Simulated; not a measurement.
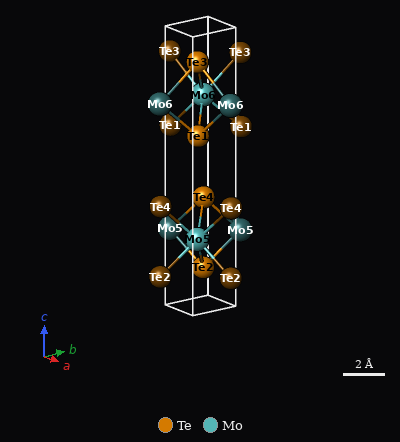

Fig. 1: The structure (ball-and-stick view of the cell of the calculation, set on other vectors, seen slightly off an axis; neighbours outside the cell are drawn fainter; atoms are numbered from 1 in the order of the input). An atom can appear more than once, as a periodic image.

**Two runs on MoTe2**

System: MoTe2 (6 atoms in the cell).
Method of run A: DFT, LDA, dispersion d4, plane waves, PAW, no spin polarisation.

The structure derives from an entry of the Crystallography Open Database. Text and figures count atoms from 1; the logs count them from 0 in places.

Input file, run A:
```yaml
crystal:
  lattice:
    - [3.5181997508, 0.0, 0.0]
    - [-1.7590998754, 3.0468503597, 0.0]
    - [0.0, 0.0, 13.9736]
  atoms:
    - { symbol: Te, position: [0.3360698694, 0.6652278335, 0.6200406635] }
    - { symbol: Te, position: [0.6718780075, 0.3368411645, 0.1241631324] }
    - { symbol: Te, position: [0.3376215939, 0.6921437154, 0.884710048] }
    - { symbol: Te, position: [0.6738045951, 0.3270162812, 0.3765714094] }
    - { symbol: Mo, position: [0.3253921556, 0.6684794086, 0.2492258791] }
    - { symbol: Mo, position: [0.6552337785, 0.3102915967, 0.7452888676] }
basis:
  ecutwfc: 420
kpoints:
  mp_grid: { grid: [18, 18, 3] }
hamiltonian:
  xc: lda
  dispersion: d4
scf:
  occupations: { method: gaussian, width: 0.05 }
output:
  forces: true
  eigenvalues: true
  stress: true
```

Launched with:
```bash
dft run input.yaml --threads 2 --pin off --max-ram 5120MiB --backend cpu --events-out ev --progress --plain --runs-dir out
```

Hardware: 2 threads of Intel Xeon (Granite Rapids), 32 GiB of memory available, shared host.

Output, shortened to warnings, some set-up lines, iterations and results (run A):
```
Warning: the engine holds no damping parameters fitted to this dispersion correction and functional, so the run takes those fitted to pbe (hamiltonian.dispersion, under Limitations)
Basis set: ecut = 420 eV, 2909 PW (Γ)
Symmetry: 1 space group operations
k-points: 488 of 972 (time reversal used)
Initial density: superposition of atomic densities (neutral atoms: chi_scale 0, normalization atom), corrected by the library's trained network
[...]
SCF iter   1: F=—  HF=-36999.337997 eV  |F-HF|=—  |Δ(HF+E_count)|=         —  Δρ=7.45e-3  dr2=7.30e-2  ethr=1.77e-3  ⟨swp⟩=7.6  Hψ=106958  notcnv=0  defer=21
SCF iter   2: F=—  HF=-36999.331446 eV  |F-HF|=—  |Δ(HF+E_count)|=   6.55e-3  Δρ=3.92e-3  dr2=2.05e-2  ethr=7.93e-5  ⟨swp⟩=2.1  Hψ=38372  notcnv=0  defer=1100
SCF iter   3: F=—  HF=-36999.329828 eV  |F-HF|=—  |Δ(HF+E_count)|=   1.62e-3  Δρ=2.19e-3  dr2=6.30e-3  ethr=2.22e-5  ⟨swp⟩=2.0  Hψ=31321  notcnv=0  defer=697
SCF iter   4: F=—  HF=-36999.329319 eV  |F-HF|=—  |Δ(HF+E_count)|=   5.09e-4  Δρ=4.31e-4  dr2=5.83e-4  ethr=6.84e-6  ⟨swp⟩=1.9  Hψ=29632  notcnv=0  defer=697
SCF iter   5: F=—  HF=-36999.329297 eV  |F-HF|=—  |Δ(HF+E_count)|=   2.16e-5  Δρ=2.37e-4  dr2=2.11e-4  ethr=6.33e-7  ⟨swp⟩=2.0  Hψ=31487  notcnv=0  defer=697
SCF iter   6: F=—  HF=-36999.329282 eV  |F-HF|=—  |Δ(HF+E_count)|=   1.53e-5  Δρ=8.16e-5  dr2=2.14e-5  ethr=2.29e-7  ⟨swp⟩=1.9  Hψ=27183  notcnv=0  defer=697
SCF iter   7: F=—  HF=-36999.329285 eV  |F-HF|=—  |Δ(HF+E_count)|=   2.60e-6  Δρ=3.75e-5  dr2=6.27e-6  ethr=2.33e-8  ⟨swp⟩=2.0  Hψ=31575  notcnv=0  defer=684
SCF iter   8: F=—  HF=-36999.329284 eV  |F-HF|=—  |Δ(HF+E_count)|=   5.74e-8  Δρ=1.03e-5  dr2=2.54e-7  ethr=6.82e-9  ⟨swp⟩=2.0  Hψ=29405  notcnv=0  defer=685
SCF iter   9: F=-36999.329284 eV  HF=-36999.329285 eV  |F-HF|=6.24e-9  |Δ(HF+E_count)|=   4.52e-8  Δρ=2.51e-6  dr2=1.53e-8  ethr=1.09e-10  ⟨swp⟩=10.1  Hψ=98069  notcnv=0
SCF 1 converged in 9 iterations: F = -36999.329284 eV  dr2 = 1.53e-8
SCF converged after 9 iterations
Free energy (F): -36999.329284 eV
Harris-Foulkes:  -36999.329285 eV  (|F-HF|=6.24e-9)
Internal energy: -36999.329284 eV  (E = F + TS)
E sigma→0 (E₀):  -36999.329284 eV
Fermi energy:    12.513553 eV
--- Per-component energies (eV) ---
  E_band       = -1166.842040
  E_kinetic    = 1615.020865
  E_local      = -7434.099109  (includes V_loc(G=0)·N_el)
  E_nonlocal   = -920.412023
  E_hartree    = 4140.040946
  E_xc         = -862.222240
  E_vxc        = -879.401465  (∫ρ·V_xc dr)
  E_paw        = -24221.154439  (= ΣΔE_a)
  E_vpaw       = -1828.039077  (= ΣTr[D̂ρ^β])
  E_aug_tail   = -0.000712  (compensation charges beyond the density's cutoff)
  E_ewald      = -9316.801353
  E_disp       = -3.361497  (pairwise vdW)
  E_core_change = 3.660277  (= ΣΔE_core)
  E_smearing   = -0.000000  (= −TS)
  E_closure    = 0.000000  (closes the sum)
  Σ components = -36999.329284   (vs F -36999.329284, Δ=0.00e0)
--- Forces (eV/Å), atoms counted from 1 ---
  atom   1  Te    -0.06326373    -0.51629496    -0.16785624
  atom   2  Te    -0.35126999    -0.03349428    -0.41947501
  atom   3  Te     0.11100332    -0.73210961    -1.49513439
  atom   4  Te    -0.46380278     0.15203809     0.11896479
  atom   5  Mo     0.81257060    -0.12352845     0.29856132
  atom   6  Mo    -0.04523750     1.25338916     1.66492127
  max |Σ_I F_I| component: 1.83e-5 eV/Å
--- Stress (GPa, compression-positive) ---
       -6.521115       0.435859       0.102029
        0.435859      -5.438414      -0.164314
        0.102029      -0.164314      -5.776110
  P = ⅓ Tr σ = -5.9119 GPa (-59.119 kbar)
```

The input of run B differs as follows (lines with − go, lines with + come):
```diff
-  mp_grid: { grid: [18, 18, 3] }
+  mp_grid: { grid: [12, 12, 2] }
-  dispersion: d4
```

Predict how the results change.

The total energies belong to different models, so their difference says nothing on which is more stable or more accurate. The gap on the mesh goes from 0.58 to 0.63 eV. The pressure goes from −5.91 to −2.62 GPa. The number of SCF iterations is the same. The irreducible k-points go from 488 to 148. On the same kind of shared host run B took about 0.29 times as long.

Output, shortened to warnings, some set-up lines, iterations and results (run B):
```
Basis set: ecut = 420 eV, 2909 PW (Γ)
Symmetry: 1 space group operations
k-points: 148 of 288 (time reversal used)
Initial density: superposition of atomic densities (neutral atoms: chi_scale 0, normalization atom), corrected by the library's trained network
[...]
SCF iter   1: F=—  HF=-36995.975966 eV  |F-HF|=—  |Δ(HF+E_count)|=         —  Δρ=7.46e-3  dr2=7.30e-2  ethr=1.77e-3  ⟨swp⟩=7.6  Hψ=32408  notcnv=0  defer=4
SCF iter   2: F=—  HF=-36995.969414 eV  |F-HF|=—  |Δ(HF+E_count)|=   6.55e-3  Δρ=3.92e-3  dr2=2.05e-2  ethr=7.93e-5  ⟨swp⟩=2.2  Hψ=11699  notcnv=0  defer=338
SCF iter   3: F=—  HF=-36995.967794 eV  |F-HF|=—  |Δ(HF+E_count)|=   1.62e-3  Δρ=2.19e-3  dr2=6.28e-3  ethr=2.22e-5  ⟨swp⟩=2.0  Hψ=9641  notcnv=0  defer=212
SCF iter   4: F=—  HF=-36995.967285 eV  |F-HF|=—  |Δ(HF+E_count)|=   5.09e-4  Δρ=4.31e-4  dr2=5.84e-4  ethr=6.83e-6  ⟨swp⟩=2.0  Hψ=9150  notcnv=0  defer=212
SCF iter   5: F=—  HF=-36995.967264 eV  |F-HF|=—  |Δ(HF+E_count)|=   2.08e-5  Δρ=2.37e-4  dr2=2.10e-4  ethr=6.34e-7  ⟨swp⟩=2.0  Hψ=9443  notcnv=0  defer=212
SCF iter   6: F=—  HF=-36995.967249 eV  |F-HF|=—  |Δ(HF+E_count)|=   1.50e-5  Δρ=8.15e-5  dr2=2.13e-5  ethr=2.28e-7  ⟨swp⟩=2.0  Hψ=8281  notcnv=0  defer=212
SCF iter   7: F=—  HF=-36995.967249 eV  |F-HF|=—  |Δ(HF+E_count)|=   5.52e-7  Δρ=3.74e-5  dr2=6.24e-6  ethr=2.32e-8  ⟨swp⟩=2.0  Hψ=9512  notcnv=0  defer=208
SCF iter   8: F=—  HF=-36995.967249 eV  |F-HF|=—  |Δ(HF+E_count)|=   5.78e-8  Δρ=1.03e-5  dr2=2.52e-7  ethr=6.78e-9  ⟨swp⟩=2.0  Hψ=8951  notcnv=0  defer=208
SCF iter   9: F=-36995.967249 eV  HF=-36995.967249 eV  |F-HF|=6.16e-9  |Δ(HF+E_count)|=   4.51e-8  Δρ=2.50e-6  dr2=1.53e-8  ethr=1.09e-10  ⟨swp⟩=10.0  Hψ=29909  notcnv=0
SCF 1 converged in 9 iterations: F = -36995.967249 eV  dr2 = 1.53e-8
SCF converged after 9 iterations
Free energy (F): -36995.967249 eV
Harris-Foulkes:  -36995.967249 eV  (|F-HF|=6.16e-9)
Internal energy: -36995.967249 eV  (E = F + TS)
E sigma→0 (E₀):  -36995.967249 eV
Fermi energy:    12.536847 eV
--- Per-component energies (eV) ---
  E_band       = -1166.831362
  E_kinetic    = 1615.025319
  E_local      = -7434.112519  (includes V_loc(G=0)·N_el)
  E_nonlocal   = -920.411729
  E_hartree    = 4140.051840
  E_xc         = -862.223202
  E_vxc        = -879.402740  (∫ρ·V_xc dr)
  E_paw        = -24221.155170  (= ΣΔE_a)
  E_vpaw       = -1828.040332  (= ΣTr[D̂ρ^β])
  E_aug_tail   = -0.000712  (compensation charges beyond the density's cutoff)
  E_ewald      = -9316.801353
  E_core_change = 3.660277  (= ΣΔE_core)
  E_smearing   = -0.000000  (= −TS)
  E_closure    = 0.000000  (closes the sum)
  Σ components = -36995.967249   (vs F -36995.967249, Δ=0.00e0)
--- Forces (eV/Å), atoms counted from 1 ---
  atom   1  Te    -0.06357230    -0.51657210    -0.18182878
  atom   2  Te    -0.35150326    -0.03377091    -0.44227780
  atom   3  Te     0.11143687    -0.73414934    -1.48113204
  atom   4  Te    -0.46456274     0.15255796     0.13688335
  atom   5  Mo     0.81366455    -0.12386183     0.30053399
  atom   6  Mo    -0.04546317     1.25579612     1.66780332
  max |Σ_I F_I| component: 1.80e-5 eV/Å
--- Stress (GPa, compression-positive) ---
       -3.266445       0.438047       0.102775
        0.438047      -2.176825      -0.167486
        0.102775      -0.167486      -2.412133
  P = ⅓ Tr σ = -2.6185 GPa (-26.185 kbar)
```

The two runs side by side:

| quantity | run A | run B |
| --- | --- | --- |
| outcome | converged | converged |
| free energy per atom (eV) | −6166.5549 | −6165.9945 |
| gap on the mesh (eV) | 0.58 | 0.63 |
| pressure (GPa) | −5.91 | −2.62 |
| largest force (eV/Å) | 2.084 | 2.088 |
| SCF iterations | 9 | 9 |
| irreducible k-points | 488 | 148 |
| plane waves at Γ | 2909 | 2909 |
| wall time (shared host) | 82 s | 24 s |

For run A: Warnings: the dispersion correction has no parameters fitted for this combination and takes those fitted for PBE. The cell is under a tension of 5.9 GPa at this level, so it is not at its volume of zero pressure.
